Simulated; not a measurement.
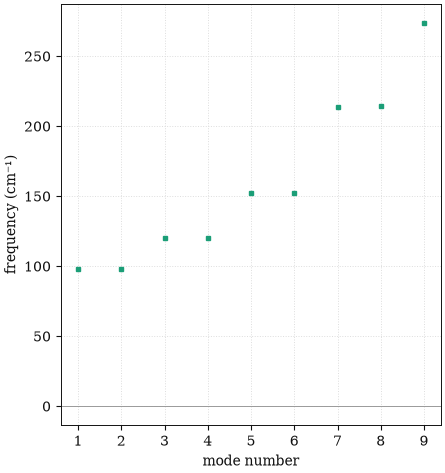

Plotted: zone-centre optical phonon frequencies (the three acoustic modes are left out) for Rh, space group P6_3/mmc (No. 194).

Structure:
```yaml
crystal:
  lattice:
    - [2.64808, 0.00000, 0.00000]
    - [-1.32404, 2.29331, 0.00000]
    - [0.00000, 0.00000, 8.63304]
  atoms:
    - { symbol: Rh, position: [0.00000, 0.00000, 0.00000] }
    - { symbol: Rh, position: [0.33333, 0.66667, 0.25000] }
    - { symbol: Rh, position: [0.00000, 0.00000, 0.50000] }
    - { symbol: Rh, position: [0.66667, 0.33333, 0.75000] }
```

How it was computed, with an electronic-structure code: harmonic phonon frequencies at the zone centre with atoms at rest in the given cell, without the long-range term of polar modes, the three translations left out, imaginary frequencies are negative; plane waves with PAW datasets, Γ-centred k mesh. Level: PBEsol, no spin polarisation.

```csv
setting,value
wave cutoff,420 eV
k mesh,18×18×6
occupations,Fermi–Dirac
smearing width,0.15 eV
pressure,11 GPa
phonon method,linear response
```

This calculation gives: highest mode 273.6 cm⁻¹ and lowest optical mode 98.1 cm⁻¹.

Now the cell is expanded by 1.8 % in volume, to 13.35 Å³/atom, with shape and atoms relaxed (pressure 5 GPa against 11). Predict the effect.

The highest mode falls from 273.6 to 260.9 cm⁻¹ (−4.6 %) and the lowest optical mode falls from 98.1 to 94.7 cm⁻¹ (−3.5 %). The shift of the highest mode amounts to a Grüneisen parameter of 2.60.

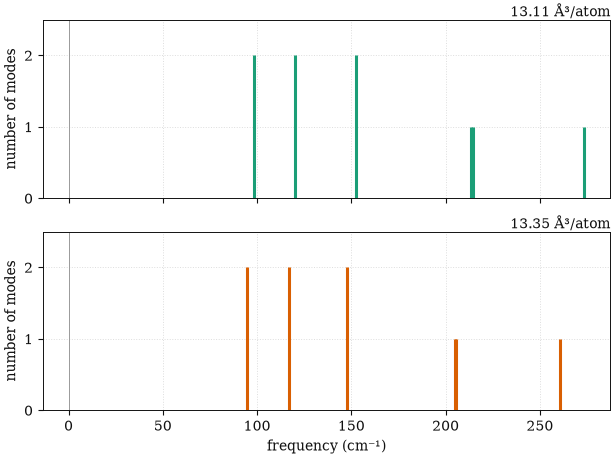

The two results together.

For both, limits of the calculation: metal sensitive to the k mesh.

Cost: of two timed runs behind this (PBEsol phonon), the shorter took 8.1 min of wall time and the longer 8.3 min, on one thread of Intel Xeon 6975P-C (Granite Rapids). Launch command: `dft run input.yaml --threads 1 --pin off --max-ram 3072MiB --backend cpu --events-out ev --progress --plain --runs-dir out`. The hosts were shared with other jobs. The program was a development build.
